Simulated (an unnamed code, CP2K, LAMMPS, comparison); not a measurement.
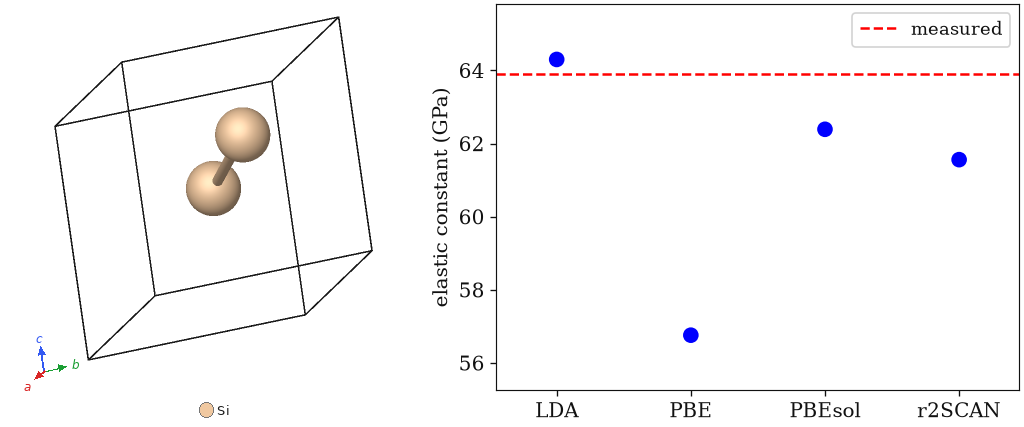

Computed with the unnamed code: density functional and related methods for the ideal system with static nuclei, beside a published experiment.

measurement temperature 300 K.

Structure:
```xyz
2
Lattice="0.0000 2.7136 2.7136 2.7136 0.0000 2.7136 2.7136 2.7136 0.0000" Properties=species:S:1:pos:R:3 pbc="T T T"
Si    4.0703    4.0703    4.0703
Si    2.7136    2.7136    2.7136
```

Elastic constant C12 by several levels of theory beside the measured value for Si (diamond cubic), space group Fd-3m (No. 227). The cell is drawn beside the plot.

The measurement: picosecond acoustics phonon imaging; undoped single-crystal [100] platelet, 42 um thick, Al coated.

Settings: LDA: 420 eV, k mesh 12×12×12, own relaxed cell; PBE: 420 eV, k mesh 10×10×10, own relaxed cell; PBEsol: 420 eV, k mesh 12×12×12, own relaxed cell; r2SCAN: 500 eV, k mesh 10×10×10, own relaxed cell.

Where a cell is printed it is the start; the values come from the cell relaxed at the level named.

The measured value is 63.9 GPa. Nearest: LDA. From nearest to farthest: LDA 64.30 (+0.6 %); PBEsol 62.39 (−2.4 %); r2SCAN 61.56 (−3.7 %); PBE 56.76 (−11 %) (values in GPa). The measurement lies within the span of the levels.

Caveats: about the measurement: Fit of group-velocity curves to imaging pattern; fast transverse mode not detected; values printed as those used for the overlaid curves, close to literature ultrasonic values; about the measurement and the calculation: same tensor component in the cubic axes; adiabatic room-temperature value beside the static one, though the printed value is close to the literature ultrasonic one; runs made as convergence tests (coarser mesh, lower cutoff, thinner slab) are left out here.

Notes kept with the whole set of runs made for this paper; some concern runs or levels that aren't shown here:
- Warning in the output of PBE, cutoff lowered to 240 eV elastic on 10×10×10: Warning: basis.ecutwfc = 240 eV is below the records' recommended 420 eV, and the density's cutoff is lower with it unless basis.ecutrho_ratio is high enough to keep the records' density cutoff: compare with a run at a higher cutoff
- Levels with a program named in square brackets are cheap methods (force fields, semi-empirical and tight-binding models, small bases), run as shipped; force fields were fitted by their makers to measured properties of such substances, so their agreement is no prediction.
- Some levels began from another cell of the same structure; their results are brought to the same axes.
- The levels marked 'coarse k mesh' or 'cutoff lowered' are unconverged on purpose, to show what the saving costs.
- The runs used are flagged as follows: the cutoff lies below the one recommended for the datasets (PBE, cutoff lowered to 240 eV elastic on 10×10×10).
- A check of the database entry that serves as start cell says: about 0.1 % short. It is no reference to that extent; relaxed levels don't depend on it.

Cost: 30 of the runs behind this (inputs of 2 atoms) needed 0.4 to 64 s of wall time each (median 2 s), on 1 to 4 threads of various Arm Neoverse and Intel Xeon processors (where recorded). For example: PBE single point in the unnamed code (6 runs), 0.91 to 1.2 s each on 2 threads; PBEsol cell relaxation in the unnamed code, 1.7 s on 2 threads; r2SCAN cell relaxation in the unnamed code, 5.1 s on one thread; PBE+D3(BJ) cell relaxation in the unnamed code, 5.5 s on one thread; LDA elastic-constant run in the unnamed code, 39 s on one thread; PBEsol elastic-constant run in the unnamed code, 64 s on one thread. This isn't a like-for-like benchmark. Some hosts were shared, and the unnamed code was a development build.
